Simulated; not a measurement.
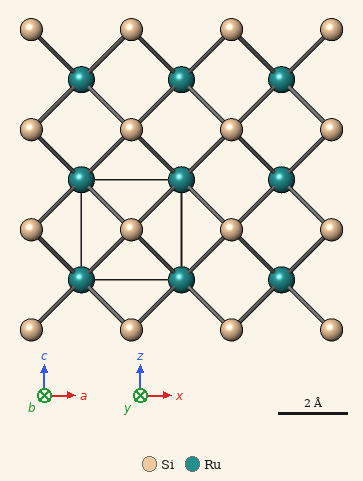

A scan of crystalline SiRu (Pm-3m): the cell is strained in shear in the xz plane, with the atoms kept at their fractional coordinates. x, y and z are the Cartesian axes of the input. The picture shows the reference cell. The picture is a ball-and-stick view of the cell of the calculation, repeated 2 × 2 × 2 with one cell outlined, seen along the b axis.

Computed with DFT LDA, scalar-relativistic, plane waves, PAW. (plane-wave cutoff 420 eV; k-point mesh 16 × 16 × 16; occupations gaussian; smearing width 0.15 eV; no spin polarisation). Energies (free energies at the smearing named) are counted from the cell as listed in its source, which wasn't relaxed.

Input file:
```yaml
crystal:
  lattice:
    - [2.91612407, 0.0, 0.0]
    - [0.0, 2.91612407, 0.0]
    - [0.0, 0.0, 2.91612407]
  atoms:
    - { symbol: Si, position: [0.5, 0.5, 0.5] }
    - { symbol: Ru, position: [0.0, 0.0, 0.0] }
basis:
  ecutwfc: 420
kpoints:
  mp_grid: { grid: [16, 16, 16] }
hamiltonian:
  xc: lda
scf:
  occupations: { method: gaussian, width: 0.15 }
output:
  forces: true
  stress: true
  eigenvalues: true
```

What energies does the calculation give (the strain: −0.1500, −0.1125, −0.0750, −0.0375, 0.0000, 0.0375, 0.0562, 0.0750, 0.0937, 0.1125, 0.1312, 0.1500)?

| engineering shear strain | E − E(ref) (meV/atom) |
| --- | --- |
| −0.1500 | 80.1 |
| −0.1125 | 41.7 |
| −0.0750 | 17.0 |
| −0.0375 | 3.9 |
| 0.0000 | 0.0 |
| 0.0375 | 3.9 |
| 0.0562 | 9.2 |
| 0.0750 | 17.0 |
| 0.0937 | 27.8 |
| 0.1125 | 41.7 |
| 0.1312 | 59.0 |
| 0.1500 | 80.1 |

Points that are alike by symmetry were computed once.

The lowest computed point lies at the strain 0.00 (0.0 meV/atom). At the ends of the scan the energy is 80.1 meV/atom (−0.15) and 80.1 meV/atom (0.15). The unrelaxed reference is under a pressure of −6.3 GPa. The distortion takes the space group from Pm-3m to Cmmm. At the strain −0.15 the cell of the drawing goes a 2.916 → 2.924 Å, c 2.916 → 2.924 Å, β 90.0° → 98.6°.

As a plot (hollow markers are points alike by symmetry):

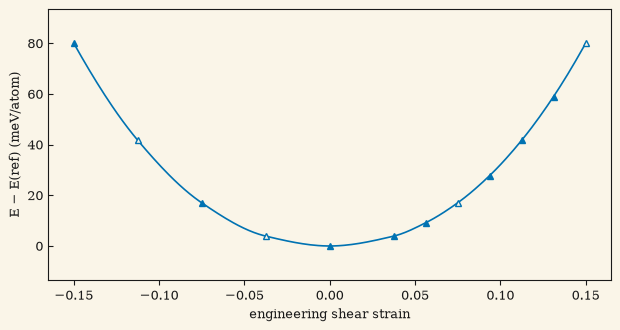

Time and hardware: 8 of the runs behind this (LDA single point; inputs of 2 atoms) needed 1.9 to 8.4 s of wall time each (median 6.8 s), on one thread (processor not recorded). The program was a development build.
